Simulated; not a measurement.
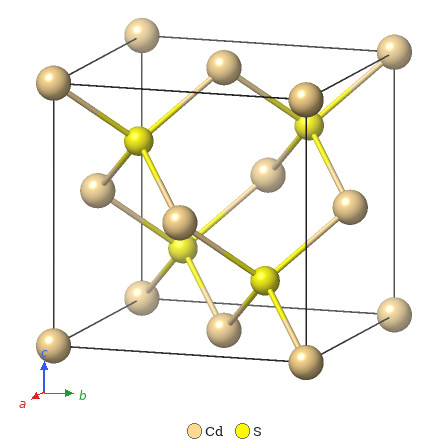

System: CdS, space group F-43m (No. 216). The picture shows the conventional cell.

The given structure:
```cif
data_structure
_symmetry_space_group_name_H-M 'P 1'
_symmetry_Int_Tables_number 1
_cell_length_a 4.1959
_cell_length_b 4.1959
_cell_length_c 4.1959
_cell_angle_alpha 60.000
_cell_angle_beta 60.000
_cell_angle_gamma 60.000
_cell_volume 52.23
loop_
_atom_site_label
_atom_site_type_symbol
_atom_site_fract_x
_atom_site_fract_y
_atom_site_fract_z
_atom_site_occupancy
Cd1 Cd 0.00000 0.00000 0.00000 1
S1 S 0.75000 0.75000 0.75000 1
```

How it was computed, with an electronic-structure code: plane-wave density functional theory, PAW datasets, Gaussian smearing 0.05 eV: equation of state, the given zero-pressure cell scaled in volume with shape and atoms relaxed (as far as symmetry leaves them free). Level: rPW86-PBE with rVV10, no spin polarisation. The state reached is without moments.

exact exchange fraction 0; fraction rule fixed; exchange screening 0 1/Å; wave cutoff 420 eV; k mesh 8×8×8.

V(given) is 26.12 Å³/atom.

Describe the result: the energy above the given cell and pressure against V/V(given). The V/V(given) takes the values 0.96, 0.98, 1.00, 1.02, 1.04.

The energy above the given cell is 7.73 meV/atom at V/V(given) 0.96 and 6.74 meV/atom at 1.04; the lowest computed point is at V/V(given) 1.00 (0.00 meV/atom), and no other minimum shows among the points. The pressure falls from 2.47 GPa at V/V(given) 0.96 to −1.99 GPa at 1.04, and changes sign near 1.00. The bulk modulus is 55.3 GPa. The bulk modulus pressure slope is 4.41. The gap on the k mesh is 0.786 eV.

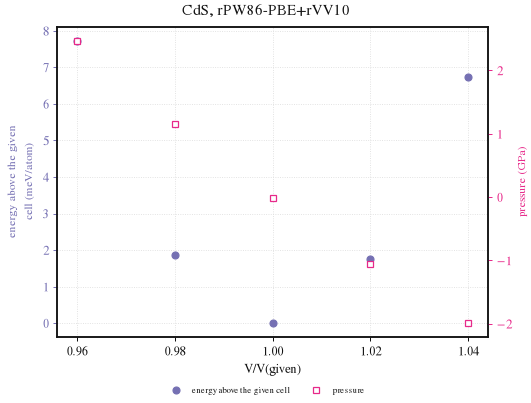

Run times: 5 of the runs behind this (inputs of 2 atoms) needed 1.1 s of wall time each, on 4 threads of Arm Neoverse V1. Launch command: `dft run input.yaml --threads 4 --pin off --max-ram 8192MiB --backend cpu --events-out ev --progress --plain --runs-dir out`. The hosts were shared, and the program was a development build.
